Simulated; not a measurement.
## A series of single points on GeMo$_{3}$

System: GeMo$_{3}$ (8 atoms in the cell).
Method: DFT PBE, scalar-relativistic, plane waves, PAW, no spin polarisation.

The 7 runs differ only in the geometry, by an even scaling of the cell at fixed fractional positions. The structure comes from a database or a generator, so it may or may not be a known phase.

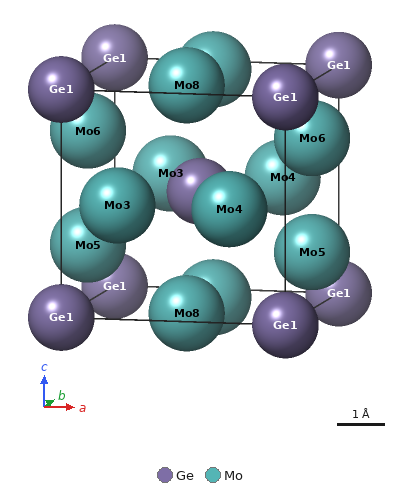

Figure 1. The structure of run 4 (spheres-only view of the cell of the calculation, seen slightly off an axis; atoms are numbered from 1 in the order of the input). An atom can appear more than once, as a periodic image.

## Input of run 4
```yaml
crystal:
  lattice:
    - [4.9089524329, 0.0, 0.0]
    - [0.0, 4.9089524329, 0.0]
    - [0.0, 0.0, 4.9089524329]
  atoms:
    - { symbol: Ge, position: [0.0, 0.0, 0.0] }
    - { symbol: Ge, position: [0.5, 0.5, 0.5] }
    - { symbol: Mo, position: [0.25, 0.0, 0.5] }
    - { symbol: Mo, position: [0.75, 0.0, 0.5] }
    - { symbol: Mo, position: [0.0, 0.5, 0.25] }
    - { symbol: Mo, position: [0.0, 0.5, 0.75] }
    - { symbol: Mo, position: [0.5, 0.75, 0.0] }
    - { symbol: Mo, position: [0.5, 0.25, 0.0] }
basis:
  ecutwfc: 420
kpoints:
  mp_grid: { grid: [8, 8, 8] }
hamiltonian:
  xc: pbe
scf:
  occupations: { method: gaussian, width: 0.1 }
output:
  forces: true
  stress: true
  eigenvalues: true
```

Command:
```bash
dft run input.yaml --threads 1 --pin off --max-ram 2560MiB --backend cpu --events-out ev --progress --plain --runs-dir out
```

Lattice vectors (Å) and fractional positions of run 4:
```
   4.908952    0.000000    0.000000
   0.000000    4.908952    0.000000
   0.000000    0.000000    4.908952
Ge  0.000000  0.000000  0.000000
Ge  0.500000  0.500000  0.500000
Mo  0.250000  0.000000  0.500000
Mo  0.750000  0.000000  0.500000
Mo  0.000000  0.500000  0.250000
Mo  0.000000  0.500000  0.750000
Mo  0.500000  0.750000  0.000000
Mo  0.500000  0.250000  0.000000
```

Run 2 differs from it as follows:
```diff
-    - [4.9089524329, 0.0, 0.0]
-    - [0.0, 4.9089524329, 0.0]
-    - [0.0, 0.0, 4.9089524329]
+    - [4.8055751873, 0.0, 0.0]
+    - [0.0, 4.8055751873, 0.0]
+    - [0.0, 0.0, 4.8055751873]
```

## Results, with one run withheld

```csv
run,volume per atom (Å³),"free energy per atom, from the lowest run given (meV)",pressure (GPa)
1,13.415,193.96,39.97
2,13.872,?,?
3,14.330,35.64,16.76
4,14.787,1.08,7.70
5,15.702,0.00,−6.54
6,16.159,26.82,−12.09
7,16.769,84.89,−18.20
```

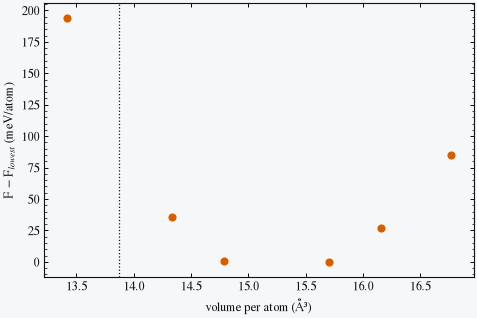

Figure 2. Free energy per atom of the runs given; the dotted line marks run 2.

What should run 2 give?

A cubic polynomial in V^(−2/3) (the Birch–Murnaghan form), fitted to the 6 runs given, misses them by at most 0.04 meV per atom. With x = V^(−2/3) − 0.16353 Å⁻², it reads F = −8.8209 + 1681.6 x + 9.5753e+05 x² + 1.2066e+06 x³ (meV per atom). At run 2 it gives 98.28 meV per atom, and the run itself gives 98.28. The slope of the fit gives a pressure −dF/dV of 27.42 GPa there, and the run prints 27.42 GPa. The fit has its minimum at 15.245 Å³ per atom, where V d²F/dV² gives 236 GPa: the bulk modulus at this level, since symmetry fixes the shape and the positions.

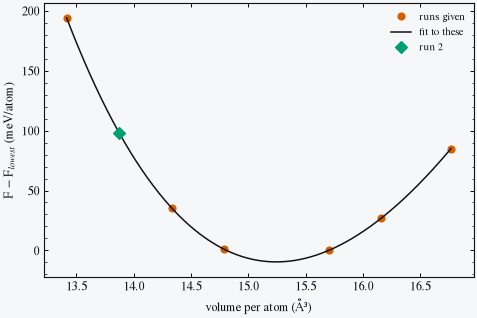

Figure 3. The fit and the withheld run.

## Output, shortened to warnings, some set-up lines, iterations and results (run 2)
```
Basis set: ecut = 420 eV, 2109 PW (Γ), exchange–correlation on 72×72×72 points (8 copies of the dense FFT grid, shifted against one another)
Symmetry: 48 space group operations
k-points: 35 of 512
Initial density: superposition of atomic densities (neutral atoms: chi_scale 0, normalization atom), corrected by the library's trained network
[...]
SCF iter   1: F=—  HF=-38326.440725 eV  |F-HF|=—  |Δ(HF+E_count)|=         —  Δρ=4.94e-3  dr2=1.38e-2  ethr=1.77e-3  ⟨swp⟩=5.4  Hψ=8018  notcnv=0
SCF iter   2: F=—  HF=-38326.440942 eV  |F-HF|=—  |Δ(HF+E_count)|=   2.17e-4  Δρ=2.82e-3  dr2=4.72e-3  ethr=1.23e-5  ⟨swp⟩=1.9  Hψ=2903  notcnv=0
SCF iter   3: F=—  HF=-38326.440857 eV  |F-HF|=—  |Δ(HF+E_count)|=   8.46e-5  Δρ=3.54e-4  dr2=5.83e-5  ethr=4.21e-6  ⟨swp⟩=2.3  Hψ=4074  notcnv=0
SCF iter   4: F=—  HF=-38326.440821 eV  |F-HF|=—  |Δ(HF+E_count)|=   3.61e-5  Δρ=9.46e-5  dr2=8.23e-6  ethr=5.21e-8  ⟨swp⟩=2.1  Hψ=4047  notcnv=0
SCF iter   5: F=—  HF=-38326.440814 eV  |F-HF|=—  |Δ(HF+E_count)|=   6.99e-6  Δρ=2.92e-5  dr2=5.73e-7  ethr=7.34e-9  ⟨swp⟩=2.0  Hψ=3309  notcnv=0
SCF iter   6: F=-38326.440814 eV  HF=-38326.440814 eV  |F-HF|=7.64e-10  |Δ(HF+E_count)|=   1.63e-7  Δρ=1.07e-5  dr2=5.88e-8  ethr=8.93e-11  ⟨swp⟩=7.8  Hψ=8464  notcnv=0
SCF 1 converged in 6 iterations: F = -38326.440814 eV  dr2 = 5.88e-8
SCF converged after 6 iterations
Free energy (F): -38326.440814 eV
Harris-Foulkes:  -38326.440814 eV  (|F-HF|=7.64e-10)
Internal energy: -38326.418763 eV  (E = F + TS)
E sigma→0 (E₀):  -38326.429789 eV
Entropy (-TS):   -0.022051 eV (-2.756 meV/atom)
Fermi energy:    22.302639 eV
--- Per-component energies (eV) ---
  E_band       = -174.520845
  E_kinetic    = 2912.089305
  E_local      = -7997.696700  (includes V_loc(G=0)·N_el)
  E_nonlocal   = 1706.142124
  E_hartree    = 3115.881564
  E_xc         = -1266.841317
  E_vxc        = -1523.629606  (∫ρ·V_xc dr)
  E_paw        = -23256.415094  (= ΣΔE_a)
  E_vpaw       = -1503.200291  (= ΣTr[D̂ρ^β])
  E_aug_tail   = 0.000997  (compensation charges beyond the density's cutoff)
  E_ewald      = -13539.579642
  E_smearing   = -0.022051  (= −TS)
  E_closure    = -0.000000  (closes the sum)
  Σ components = -38326.440814   (vs F -38326.440814, Δ=0.00e0)
--- Forces (eV/Å), atoms counted from 1 ---
  atom   1  Ge     0.00000000    -0.00000000    -0.00000000
  atom   2  Ge     0.00000000    -0.00000000     0.00000000
  atom   3  Mo     0.00000000     0.00000000     0.00000000
  atom   4  Mo     0.00000000    -0.00000000     0.00000000
  atom   5  Mo     0.00000000     0.00000000    -0.00000000
  atom   6  Mo    -0.00000000     0.00000000     0.00000000
  atom   7  Mo    -0.00000000    -0.00000000     0.00000000
  atom   8  Mo     0.00000000     0.00000000     0.00000000
  max |Σ_I F_I| component: 1.32e-17 eV/Å
--- Stress (GPa, compression-positive) ---
       27.418856      -0.000000       0.000000
       -0.000000      27.418856       0.000000
        0.000000       0.000000      27.418856
  P = ⅓ Tr σ = 27.4189 GPa (274.189 kbar)
```

Run times: 7 timed runs behind this (PBE single point; inputs of 8 atoms) took 11 to 22 s of wall time each (median 16 s), on one thread of Intel Xeon Platinum 8259CL (Skylake/Cascade Lake). The hosts were shared with other jobs. The program was a development build.
